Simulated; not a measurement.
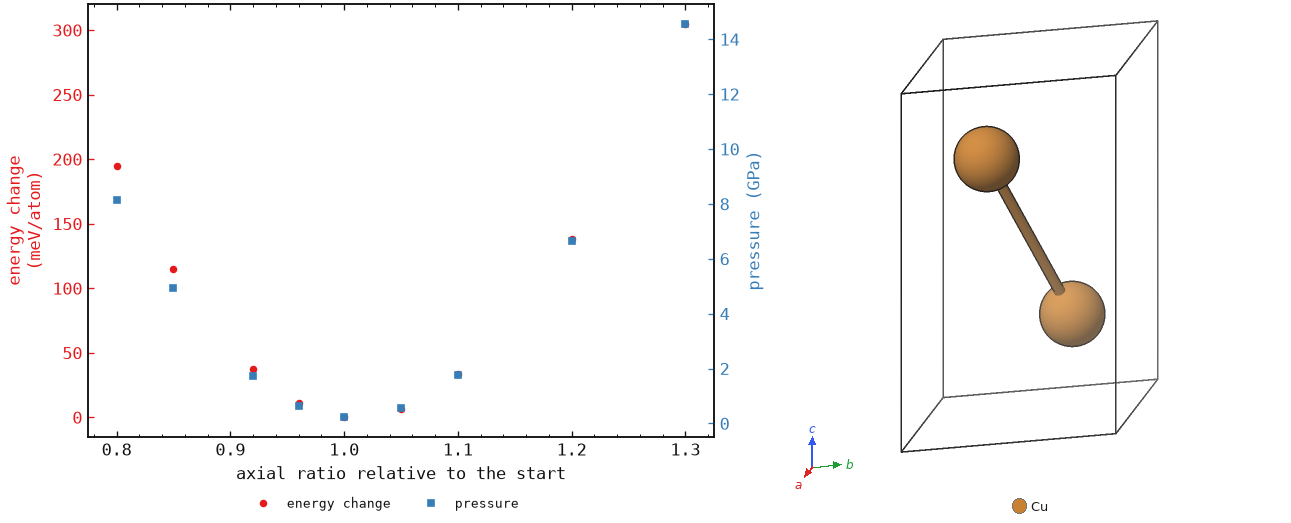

The picture above shows the energy change and pressure against relative axial ratio for Cu, space group P6_3/mmc (No. 194). The cell is drawn beside the plot.

Starting cell:
```yaml
crystal:
  lattice:
    - [2.53410, 0.00000, 0.00000]
    - [-1.26705, 2.19459, 0.00000]
    - [0.00000, 0.00000, 4.11257]
  atoms:
    - { symbol: Cu, position: [0.33333, 0.66667, 0.25000] }
    - { symbol: Cu, position: [0.66667, 0.33333, 0.75000] }
```

Method: deformation of a crystal at fixed volume, lengths along the axis scaled against those across it, fractional coordinates fixed, by plane-wave density functional theory with PAW datasets, free energies less that of the undisturbed cell, pressure positive in compression; scalar-relativistic. Level: r2SCAN, no spin polarisation.

- wave cutoff: 500 eV
- k mesh: 24×24×14
- occupations: Gaussian
- smearing width: 0.15 eV
- k shift: (0, 0, 0) (mesh steps)
- start: as given
- path: axial
- axis direction: (0, 0, 1) (Cartesian unit vector)

Where is the energy change lowest, and are there other minima?

The lowest computed point is at relative axial ratio 1.00 (0 meV/atom), in a single well.

How does the pressure vary with relative axial ratio?

It goes from 8.1 GPa at relative axial ratio 0.80 to 14.6 GPa at 1.30, not monotonically, with a low of 0.2 GPa at 1.00.

Limits of the calculation: reference crystal is not relaxed; the atomic fractions, and in a volume scan the shape, are frozen while scaling, which makes layered, chain and framework solids too stiff.

The computed values:

```json
{"axial ratio relative to the start": "0.80", "energy change (meV/atom)": "195", "pressure (GPa)": "8.1"}
{"axial ratio relative to the start": "0.85", "energy change (meV/atom)": "115", "pressure (GPa)": "4.9"}
{"axial ratio relative to the start": "0.92", "energy change (meV/atom)": "37", "pressure (GPa)": "1.7"}
{"axial ratio relative to the start": "0.96", "energy change (meV/atom)": "11", "pressure (GPa)": "0.6"}
{"axial ratio relative to the start": "1.00", "energy change (meV/atom)": "0", "pressure (GPa)": "0.2"}
{"axial ratio relative to the start": "1.05", "energy change (meV/atom)": "7", "pressure (GPa)": "0.5"}
{"axial ratio relative to the start": "1.10", "energy change (meV/atom)": "34", "pressure (GPa)": "1.8"}
{"axial ratio relative to the start": "1.20", "energy change (meV/atom)": "139", "pressure (GPa)": "6.7"}
{"axial ratio relative to the start": "1.30", "energy change (meV/atom)": "305", "pressure (GPa)": "14.6"}
```

Run times: 9 of the runs behind this (r2SCAN single point; inputs of 2 atoms) needed 19 to 31 s of wall time each (median 23 s), on one thread of Intel Xeon at 2.7 GHz. Launch command: `dft run input.yaml --threads 1 --pin off --max-ram 2560MiB --backend cpu --events-out ev --progress --plain --runs-dir out`. The hosts were shared, so the times are rough. The program was a development build.
